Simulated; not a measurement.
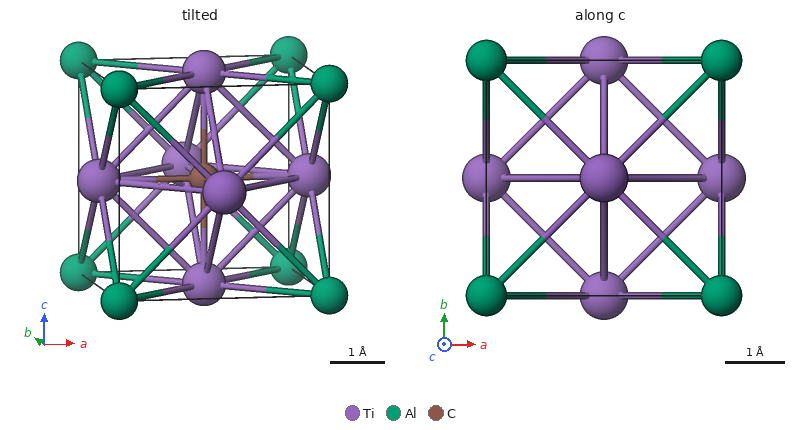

An orthographic ball-and-stick view of the structure, slightly off an axis and along the c axis. The simulation cell is outlined; an atom on or near a face, edge or corner is repeated at each equivalent position.

This input was run:
```yaml
crystal:
  lattice:
    - [4.0045030136, 0.0, 0.0]
    - [0.0, 4.0045030136, 0.0]
    - [0.0, 0.0, 4.0045030136]
  atoms:
    - { symbol: Ti, position: [0.5, 0.5, 0.0] }
    - { symbol: Ti, position: [0.5, 0.0, 0.5] }
    - { symbol: Ti, position: [0.0, 0.5, 0.5] }
    - { symbol: Al, position: [0.0, 0.0, 0.0] }
    - { symbol: C, position: [0.5, 0.5, 0.5] }
basis:
  ecutwfc: 420
kpoints:
  mp_grid: { grid: [10, 10, 10] }
hamiltonian:
  xc: pbe
scf:
  occupations: { method: gaussian, width: 0.1 }
output:
  forces: true
  stress: true
  eigenvalues: true
  write_density: true
  write_potential: true
  elf: true
  volumetric_format: npy
```
Run as:
```sh
dft run input.yaml --threads 1 --pin off --max-ram 2560MiB --backend cpu --events-out ev --progress --plain --runs-dir out
```

Run with an electronic-structure code, DFT PBE, scalar-relativistic, plane waves, PAW and these settings: a basis cut at 420 eV, a 10×10×10 mesh of k-points, Gaussian smearing of 0.1 eV, no spin polarisation.

Is the electronic structure metallic or gapped?

Answer. No gap: in this calculation bands cross the Fermi level.

Give the pressure and its sign.

Answer. The computed pressure is 25.2 GPa (compressed: it would expand).

It derives from a structure listed in the Materials Project. The cell was then strained or its atoms displaced on purpose. It went into a calculation with the program.

At this level of theory the cell isn't at rest (compressed, at 25 GPa), so its distances can differ from those at equilibrium, the more so the softer the solid.

Run time: the PBE single point behind this (5 atoms in its input) took 7.2 s of wall time on one thread of Arm Neoverse V2, with a peak memory of 0.37 GiB. The host was shared with other jobs. The program was a development build.
